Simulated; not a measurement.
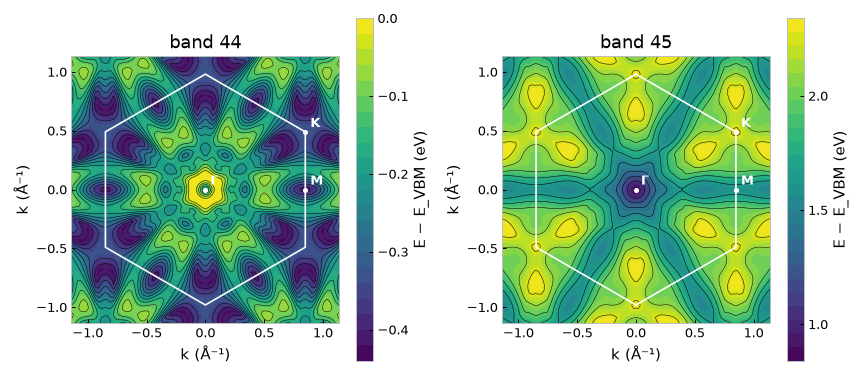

Two bands of a single layer of Bi$_{2}$Te$_{2}$PbS$_{2}$ (space group of the slab cell P-3m1) over the plane of the sheet: the highest mostly filled and the lowest mostly empty one.

Theory: DFT PBE, scalar-relativistic, plane waves, PAW; levels and slopes on a dense k mesh at the converged density. No spin polarisation. The levels come from a k mesh of 54×54×1 points. The geometry was not relaxed.

Give both levels and their distance at the named points.

Answer.
| point | lower band (eV) | upper band (eV) | distance (eV) |
| --- | --- | --- | --- |
| Γ | −0.23 | 0.88 | 1.11 |
| K | −0.33 | 2.32 | 2.65 |
| M | −0.41 | 1.61 | 2.02 |

Where are the band edges of the whole zone?

Answer. The valence band has six equivalent maxima on the K–Γ line, principal masses 0.17 and 0.54 mₑ; the conduction band has one minimum at Γ, mass 0.11 mₑ in all directions. The gap is indirect, 0.88 eV at this level of theory, which underestimates gaps and can reorder valleys that lie close.

Spin-orbit coupling, left out here, can change the gap, its kind, the place of the band edges and the masses, since the compound holds Bi, Te and Pb.

Time and hardware: the run behind this (7 atoms in its input) needed 2 min (wall time) on 2 threads of Intel Xeon 6975P-C (Granite Rapids), with a peak memory of 2.3 GiB. Launch command: `dft run input.yaml --threads 2 --pin off --max-ram 5120MiB --backend cpu --events-out ev --progress --plain --runs-dir out`. The host was shared, and the program was a development build.
